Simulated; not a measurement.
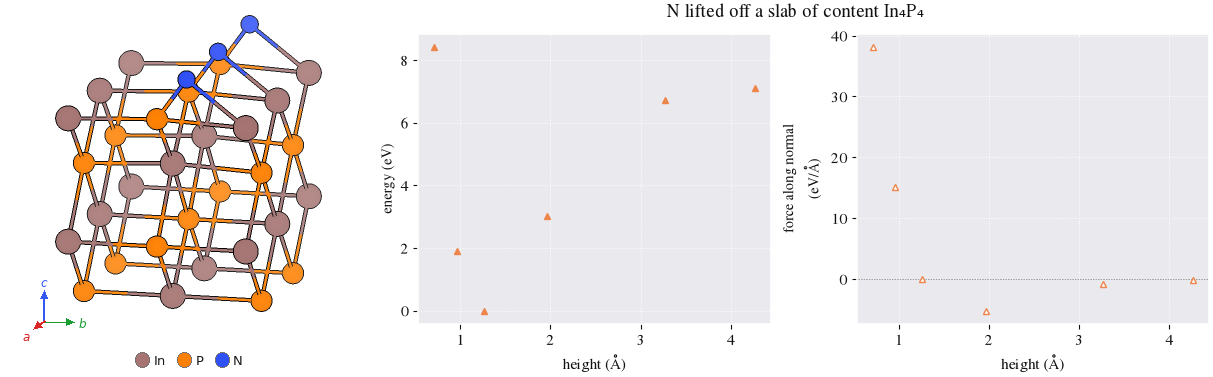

The plot gives the computed energy and force along normal against height for N lifted off a slab of content In₄P₄. The slab (repeated in the plane, vacuum cut away) is drawn beside the plot.

The given structure:
```xyz
9
Lattice="3.8602 0.0000 0.0000 0.0000 5.4591 0.0000 0.0000 0.0000 24.7903" Properties=species:S:1:pos:R:3 pbc="T T T"
In    1.9301    2.7296    8.5001
P     1.9301    0.0000    8.5001
In    0.0000    0.0000   10.4300
P     0.0000    2.7296   10.4300
In    1.9301    2.7296   12.5493
P     1.9301    0.0000   12.4140
In    0.0000    0.0000   14.2004
P     0.0000    2.7296   14.3236
N     0.0000    3.6394   15.5879
```

Computed with an electronic-structure code: energy and normal force of an adatom against its height over the highest atom of the given rigid slab, above the lowest point of a coarse grid of places, energies count from that point, plane waves with PAW datasets, Γ-centred k mesh. Level: PBEsol, no spin polarisation.

```
       setting             value
   wave cutoff            420 eV
        k mesh             8×6×1
   occupations          Gaussian
smearing width            0.1 eV
      boundary  dipole corrected
     adsorbate                 N
```

The points at height 1.564 Å and 2.464 Å are left out of the plot. What values does the calculation give there?

| height (Å) | energy (eV) | force along normal (eV/Å) |
| --- | --- | --- |
| 1.564 | 0.899 | −4.9 |
| 2.464 | 5.180 | −3.3 |

Limits of the calculation: atoms far too close; no spin polarisation, a magnetic state may lie lower; without spin the lifted atom lies too high; xc potential rough in thin density.

Wall-clock times with 9 atoms in the input: PBEsol single point (7 runs), 13 to 34 s each; PBEsol relaxation, 80 s. They ran on 4 threads of Arm Neoverse V1. Launch command: `dft run input.yaml --threads 4 --pin off --max-ram 10240MiB --backend cpu --events-out ev --progress --plain --runs-dir out`. Each time covers all that its run computed. The hosts were shared with other jobs. The program was a development build.
